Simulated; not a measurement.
Single-point calculation, with input and output: Hf16O31F (charge −1) (part 2 of 2)

The same run, continued: Hf16O31F (defect cell, 48 atoms in the cell, total charge −1); DFT, PBE, dispersion d4, plane waves, PAW, no spin polarisation; cutoff 420 eV, 2×2×2 k-mesh, Gaussian smearing of 0.01 eV. The structure derives from a Materials Project entry.

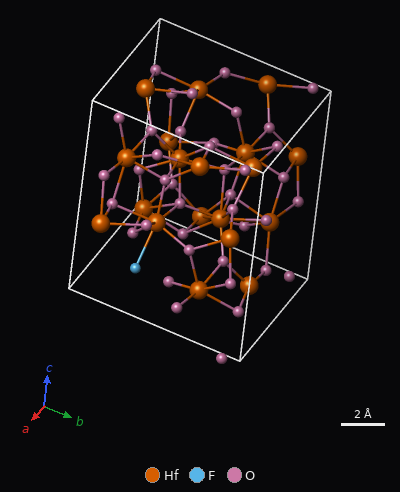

Fig. 1: The input geometry (ball-and-stick view of the cell of the calculation, seen at an oblique angle). An atom can appear more than once, as a periodic image.

Output, continued
```
  k-point 0: bands = ["-46.1822", "-46.0904", "-46.0591", "-46.0545", "-46.0526", "-46.0351", "-46.0270", "-46.0056", "-45.9943", "-45.9879", ... 143 levels left out ..., "4.1444", "4.1452", "4.1464", "4.1496", "4.1503", "4.1514", "4.1530", "4.1551", "4.1558", "4.1574", "4.1593", "4.1603", "4.1631", "4.1643", "4.1656", "4.1667", "4.1677", "4.1695", "4.1717", "4.1725", "4.1743", "4.1763", "4.1787", "4.1806", "4.1817", "4.1839", "4.1850", "4.1874", "4.1902",
      "4.1922", "4.1938", "4.1966", "4.2003", "4.2036", "4.2062", "4.2097", "4.2118", "4.2239", "4.2258", "4.2354", "4.2454", "4.3746", "4.3775", "4.4044", "4.4186", "4.4363", "4.4671", "4.4755", "4.4914", "4.4938", "4.5330", "4.5465", "4.5833", "4.5914", "4.6085", "8.8960", "9.2168", "9.4048", "9.4253", "9.5398", "9.6236", "9.6720", "9.6996", "9.7738", "9.8370", "9.8752", "9.9390", "9.9860", "10.0223",
      "10.0826", "10.1167", "10.1798", "10.2560", "10.2957", "10.3473", "10.3558", "10.3936", "10.4551", "10.5426", "10.6227", "10.6772", "10.7273", "10.8311", "10.8679", "10.9538", "10.9840", "11.0147", "11.0852", "11.0968", "11.1356", "11.1678", "11.2195", "11.2526", "11.2873", "11.3411", "11.3919", "11.5159", "11.5790", "11.6002", "11.7202", "11.8346", "11.9183", "11.9675", "12.0880", "12.1322", "12.1997", "12.2547", "12.3275", "12.3875",
      "12.4003", "12.4444", "12.5080", "12.5242", "12.5870", "12.6178", "12.6564", "12.6806", "12.7369", "12.7725", "12.8073", "12.8377", "12.8592", "12.9082", "12.9681", "13.0076", "13.0485", "13.0811", "13.1521", "13.1779", "13.2434", "13.2742", "13.3100", "13.3740", "13.3969", "13.4349", "13.4689", "13.5132", "13.5470", "13.6093", "13.6531", "13.7166", "13.7434", "13.7619", "13.8820", "13.9231", "13.9575", "13.9937", "14.0725", "14.1136",
      "14.2141", "14.2709", "17.6825", "18.8981", "19.0652", "19.0879", "19.2108", "19.2267", "19.3535", "19.4067", "19.4238", "19.4867", "19.5824", "19.6541", "19.6690", "19.7336", "19.7515", "19.8038", "19.9533", "20.0317", "20.0623", "20.0889", "20.1796", "20.2173", "20.2833", "20.3339", "20.3905", "20.4624", "20.4861", "20.5696", "20.5901", "20.6830", "20.7327", "20.7774", "20.9174", "21.0110", "21.0732", "21.1255", "21.2041", "21.2993",
      "21.3851", "21.4097", "21.4894", "21.5486", "21.5836", "21.6638", "21.7403", "21.8478", "21.9719", "22.0372", "22.1573"]
  k-point 1: bands = ["-46.1822", "-46.0904", "-46.0590", "-46.0547", "-46.0525", "-46.0351", "-46.0270", "-46.0056", "-45.9943", "-45.9879", ... 143 levels left out ..., "4.1447", "4.1458", "4.1467", "4.1496", "4.1501", "4.1514", "4.1533", "4.1553", "4.1560", "4.1575", "4.1589", "4.1611", "4.1616", "4.1643", "4.1656", "4.1671", "4.1677", "4.1700", "4.1711", "4.1730", "4.1745", "4.1763", "4.1782", "4.1805", "4.1813", "4.1831", "4.1848", "4.1884", "4.1902",
      "4.1917", "4.1951", "4.1962", "4.1999", "4.2023", "4.2066", "4.2092", "4.2114", "4.2210", "4.2290", "4.2358", "4.2470", "4.3746", "4.3775", "4.4044", "4.4187", "4.4363", "4.4671", "4.4754", "4.4914", "4.4941", "4.5330", "4.5465", "4.5833", "4.5914", "4.6086", "8.8703", "9.0699", "9.2481", "9.3950", "9.4433", "9.5731", "9.6236", "9.6842", "9.7344", "9.8650", "9.9771", "10.0382", "10.0591", "10.1150",
      "10.1592", "10.1985", "10.2351", "10.3027", "10.3630", "10.4318", "10.4462", "10.4852", "10.5609", "10.6077", "10.6321", "10.7009", "10.7517", "10.7910", "10.8612", "10.8785", "10.9549", "11.0037", "11.0798", "11.1283", "11.2041", "11.2501", "11.3119", "11.3714", "11.4074", "11.4113", "11.4689", "11.5098", "11.5844", "11.6358", "11.6936", "11.7658", "11.8511", "11.8589", "11.9216", "12.0021", "12.0320", "12.0870", "12.1329", "12.1881",
      "12.2519", "12.3299", "12.3713", "12.3805", "12.4494", "12.4995", "12.5520", "12.6567", "12.6878", "12.7444", "12.7834", "12.8438", "12.8599", "12.8945", "12.9531", "13.0101", "13.0493", "13.0838", "13.1304", "13.1991", "13.2673", "13.3009", "13.3316", "13.3857", "13.4380", "13.5271", "13.5623", "13.5919", "13.6581", "13.6923", "13.7482", "13.7871", "13.8220", "13.8660", "13.9079", "13.9552", "14.0591", "14.0952", "14.1368", "14.1581",
      "14.2217", "14.3347", "17.6693", "18.8573", "19.0397", "19.0557", "19.1403", "19.2551", "19.2761", "19.3409", "19.4516", "19.4901", "19.5794", "19.6019", "19.6666", "19.7441", "19.8062", "19.8479", "19.9135", "19.9958", "20.0975", "20.1394", "20.1915", "20.2707", "20.3184", "20.3701", "20.3838", "20.4617", "20.5067", "20.5708", "20.6220", "20.6709", "20.7656", "20.8363", "20.9343", "20.9570", "21.0257", "21.0883", "21.1691", "21.2176",
      "21.2615", "21.3814", "21.4778", "21.5588", "21.5864", "21.6656", "21.7360", "21.8815", "21.9317", "21.9882", "22.0182"]
  k-point 2: bands = ["-46.1822", "-46.0904", "-46.0591", "-46.0545", "-46.0526", "-46.0351", "-46.0270", "-46.0056", "-45.9943", "-45.9879", ... 143 levels left out ..., "4.1446", "4.1459", "4.1477", "4.1491", "4.1504", "4.1514", "4.1530", "4.1553", "4.1562", "4.1576", "4.1594", "4.1614", "4.1624", "4.1638", "4.1658", "4.1671", "4.1680", "4.1705", "4.1710", "4.1733", "4.1744", "4.1755", "4.1780", "4.1805", "4.1813", "4.1830", "4.1855", "4.1879", "4.1894",
      "4.1915", "4.1934", "4.1982", "4.1987", "4.2033", "4.2078", "4.2098", "4.2127", "4.2161", "4.2305", "4.2356", "4.2469", "4.3746", "4.3776", "4.4044", "4.4186", "4.4363", "4.4671", "4.4754", "4.4915", "4.4940", "4.5331", "4.5465", "4.5833", "4.5914", "4.6085", "8.8582", "9.1092", "9.2783", "9.3207", "9.4770", "9.6642", "9.7316", "9.7846", "9.8527", "9.9103", "9.9675", "9.9942", "10.0187", "10.0658",
      "10.1400", "10.1733", "10.2283", "10.2780", "10.2889", "10.3531", "10.4010", "10.4282", "10.4766", "10.5357", "10.5896", "10.6172", "10.6851", "10.7312", "10.7664", "10.9026", "10.9385", "10.9824", "11.0342", "11.0913", "11.1352", "11.2143", "11.2421", "11.3425", "11.4031", "11.4679", "11.5168", "11.5852", "11.6507", "11.6651", "11.7421", "11.8397", "11.8958", "11.9328", "11.9754", "11.9893", "12.0930", "12.1557", "12.2137", "12.2810",
      "12.3120", "12.3598", "12.4161", "12.4829", "12.4907", "12.5450", "12.6461", "12.7083", "12.7474", "12.7613", "12.7953", "12.8510", "12.9160", "12.9496", "12.9810", "13.0298", "13.0635", "13.1043", "13.1252", "13.1756", "13.2391", "13.2672", "13.2991", "13.3563", "13.3913", "13.4398", "13.4928", "13.5395", "13.5674", "13.6258", "13.6489", "13.7220", "13.7642", "13.8276", "13.8656", "13.9357", "13.9764", "14.0857", "14.1484", "14.2109",
      "14.2760", "14.3129", "17.6582", "18.8185", "19.0233", "19.0891", "19.1757", "19.2197", "19.2895", "19.3802", "19.4481", "19.5174", "19.5722", "19.6303", "19.7044", "19.7294", "19.7796", "19.8453", "19.9009", "19.9614", "20.0512", "20.1244", "20.1614", "20.2054", "20.3154", "20.3597", "20.4260", "20.4677", "20.5353", "20.5682", "20.6084", "20.6664", "20.7831", "20.8286", "20.9623", "21.0543", "21.0786", "21.1714", "21.2679", "21.3057",
      "21.3534", "21.4337", "21.4784", "21.5241", "21.5949", "21.6567", "21.7399", "21.7686", "21.8699", "21.9165", "21.9951"]
  k-point 3: bands = ["-46.1822", "-46.0904", "-46.0590", "-46.0546", "-46.0526", "-46.0351", "-46.0270", "-46.0056", "-45.9943", "-45.9879", ... 143 levels left out ..., "4.1452", "4.1462", "4.1472", "4.1491", "4.1504", "4.1509", "4.1540", "4.1552", "4.1564", "4.1571", "4.1590", "4.1604", "4.1619", "4.1641", "4.1662", "4.1672", "4.1681", "4.1701", "4.1707", "4.1737", "4.1758", "4.1765", "4.1786", "4.1799", "4.1813", "4.1830", "4.1860", "4.1871", "4.1903",
      "4.1913", "4.1935", "4.1969", "4.2011", "4.2029", "4.2064", "4.2092", "4.2119", "4.2159", "4.2303", "4.2363", "4.2470", "4.3747", "4.3775", "4.4044", "4.4186", "4.4363", "4.4671", "4.4755", "4.4914", "4.4939", "4.5330", "4.5464", "4.5833", "4.5914", "4.6086", "8.8544", "9.1223", "9.2813", "9.4123", "9.4966", "9.5680", "9.6874", "9.7418", "9.8068", "9.8746", "9.9441", "9.9792", "10.0421", "10.0999",
      "10.1577", "10.1657", "10.2316", "10.2776", "10.3061", "10.3465", "10.3955", "10.4411", "10.5146", "10.5291", "10.5532", "10.6275", "10.6537", "10.7468", "10.8376", "10.8594", "10.9365", "10.9942", "11.0715", "11.1209", "11.1565", "11.1811", "11.2874", "11.3542", "11.4868", "11.5523", "11.6101", "11.6411", "11.6731", "11.7122", "11.7854", "11.8579", "11.8760", "11.9113", "11.9874", "12.0015", "12.0632", "12.0912", "12.1478", "12.2319",
      "12.2592", "12.3347", "12.3883", "12.4376", "12.4668", "12.5340", "12.6162", "12.6490", "12.6823", "12.7235", "12.7488", "12.8191", "12.8454", "12.8903", "12.9305", "12.9676", "13.0138", "13.0308", "13.1027", "13.1462", "13.1795", "13.2211", "13.3018", "13.3690", "13.4622", "13.5201", "13.5989", "13.6220", "13.6461", "13.6992", "13.7342", "13.7894", "13.8093", "13.8841", "13.9459", "13.9784", "14.0453", "14.0696", "14.0920", "14.1628",
      "14.2196", "14.2921", "17.6445", "18.8008", "18.9207", "19.0212", "19.1301", "19.2210", "19.2657", "19.3094", "19.3847", "19.5395", "19.5812", "19.6469", "19.6973", "19.7595", "19.8774", "19.9155", "19.9574", "20.0605", "20.1052", "20.1687", "20.2465", "20.2980", "20.3589", "20.3776", "20.4067", "20.4289", "20.5262", "20.5593", "20.6135", "20.6719", "20.7147", "20.8350", "20.8956", "20.9335", "21.0362", "21.1424", "21.2053", "21.2637",
      "21.3471", "21.4157", "21.4396", "21.5025", "21.5968", "21.6471", "21.6896", "21.7532", "21.8492", "21.9280", "22.0759"]
```

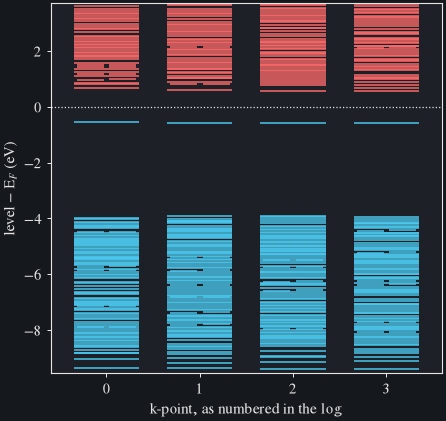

Fig. 2: Kohn–Sham levels near the Fermi level (dotted) at the few k-points that the log prints; levels within 0.02 eV of each other stand side by side. Among these points the highest filled and lowest empty levels are 1.12 eV apart, which is the gap on the mesh.

Results in brief

| quantity | value |
| --- | --- |
| outcome | converged |
| electrons treated | 610 |
| free energy | −270015.3064 eV |
| Fermi energy | 18.242 eV |
| gap on the k-point mesh | 1.12 eV |
| largest force (length of the vector) | 0.037 eV/Å |
| wall time | 47 s (CPU time 3 min) |
| peak memory | 3.7 GiB |

Settings chosen away from the usual ones: hamiltonian.dispersion set to d4; scf.algorithm set to density_mixing. The cell is charged and computed with a neutralising background, so its energy and pressure depend on the cell and aren't those of a real crystal. Spin–orbit coupling is left out, which matters for Hf.

Hardware used: 4 threads of AMD EPYC 7R43 (Zen 3). The host was shared with other jobs. The program was a development build.
